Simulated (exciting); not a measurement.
**A series of single points on Mo**

System: Mo (Fm-3m, 1 atom in the cell).
Method: Kohn-Sham DFT of a periodic cell, PBE, all-electron LAPW+lo, shipped species files, no spin polarisation (exciting sodium).

The 7 runs differ only in the geometry, by an even scaling of the cell at fixed fractional positions. The structure derives from an entry of the Crystallography Open Database.

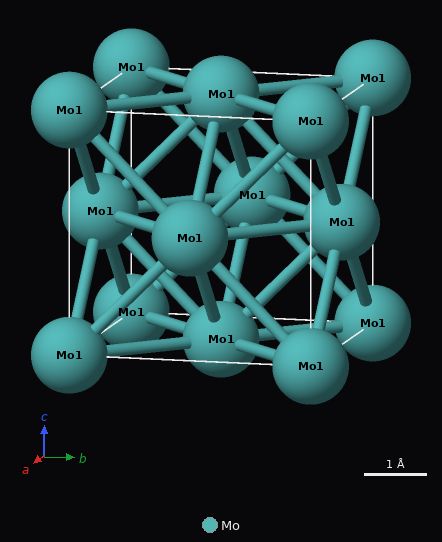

Figure 1. The structure of run 4 (ball-and-stick view of the cell 4 times as large as that of the calculation, set on its symmetry axes, seen slightly off an axis; atoms are numbered from 1 in the order of the input).

### Input of run 4
```
<input>
  <title>Mo</title>
  <structure speciespath="./" tshift="false">
    <crystal scale="1">
      <basevect>0.000000000000 3.807798141121 3.807798141121</basevect>
      <basevect>3.807798141121 0.000000000000 3.807798141121</basevect>
      <basevect>3.807798141121 3.807798141121 0.000000000000</basevect>
    </crystal>
    <species speciesfile="Mo.xml" rmt="2.29">
      <atom coord="0.000000000000 0.000000000000 0.000000000000"/>
    </species>
  </structure>
  <groundstate do="fromscratch" ngridk="11 11 11" rgkmax="8" gmaxvr="14" lmaxapw="10" lmaxmat="10" lmaxvr="8" xctype="GGA_PBE" stype="Fermi Dirac" swidth="0.00183747" nempty="12" ValenceRelativity="iora*" epsengy="1e-06" epspot="1e-06" maxscl="80" tforce="true" outputlevel="normal"/>
</input>
```

Command:
```bash
OMP_NUM_THREADS=1 exciting_smp
```

Lattice vectors (Å) and fractional positions of run 4:
```
   0.000000    2.015000    2.015000
   2.015000    0.000000    2.015000
   2.015000    2.015000    0.000000
Mo  0.000000  0.000000  0.000000
```

Run 3 has the same physical settings and fractional positions; its lattice vectors (Å) are:
```
   0.000000    2.001476    2.001476
   2.001476    0.000000    2.001476
   2.001476    2.001476    0.000000
```

### Results, with one run withheld

| run | volume per atom (Å³) | free energy per atom, from the lowest run given (meV) |
| --- | --- | --- |
| 1 | 15.381 | 16.46 |
| 2 | 15.708 | 0.25 |
| 3 | 16.035 | ? |
| 4 | 16.363 | 0.00 |
| 5 | 16.690 | 12.97 |
| 6 | 17.017 | 34.99 |
| 7 | 17.344 | 64.40 |

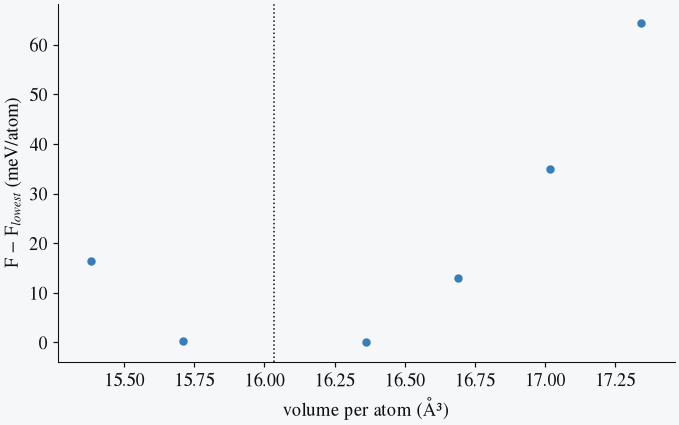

Figure 2. Free energy per atom of the runs given; the dotted line marks run 3.

Estimate the energy of run 3 from the others.

A cubic polynomial in V^(−2/3) (the Birch–Murnaghan form), fitted to the 6 runs given, misses them by at most 0.32 meV per atom. With x = V^(−2/3) − 0.15497 Å⁻², it reads F = 0.52539 − 4830.9 x + 1.0886e+06 x² − 2.6712e+06 x³ (meV per atom). At run 3 it gives −4.86 meV per atom, and the run itself gives −5.16. The fit has its minimum at 16.043 Å³ per atom, where V d²F/dV² gives 235 GPa: the bulk modulus at this level, since symmetry fixes the shape and the positions.

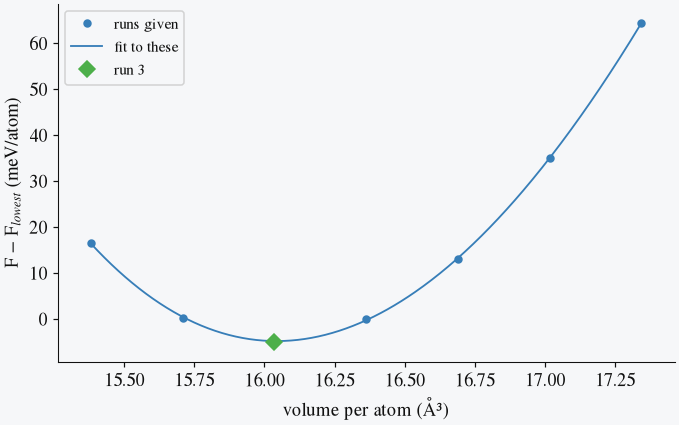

Figure 3. The fit and the withheld run.

### Some lines of the output (run 3)
```
[...]
 Absolute change in total energy   (target) :  0.230112E-05  ( 0.100000E-05)
 Total energy                               :     -4049.57238720
 DOS at Fermi energy (states/Ha/cell)       :        45.84610170
 Absolute change in total energy   (target) :  0.146597E-07  ( 0.100000E-05)
 Total energy                               :     -4049.57238503
 DOS at Fermi energy (states/Ha/cell)       :        45.84614617
 Absolute change in total energy   (target) :  0.217381E-05  ( 0.100000E-05)
 Total energy                               :     -4049.57238493
 DOS at Fermi energy (states/Ha/cell)       :        45.84614693
 Absolute change in total energy   (target) :  0.956629E-07  ( 0.100000E-05)
 Total energy                               :     -4049.57238496
 DOS at Fermi energy (states/Ha/cell)       :        45.84614699
 Absolute change in total energy   (target) :  0.257864E-07  ( 0.100000E-05)
 DOS at Fermi energy (states/Ha/cell)       :        45.84614690
```

Wall time of the runs: PBE equation of state (6 runs), 15 to 51 s each; PBE single point, 16 s. They ran on one thread of Arm Neoverse V2. The times give a sense of scale, and aren't a controlled comparison. The hosts were shared with other jobs, which can slow a run.
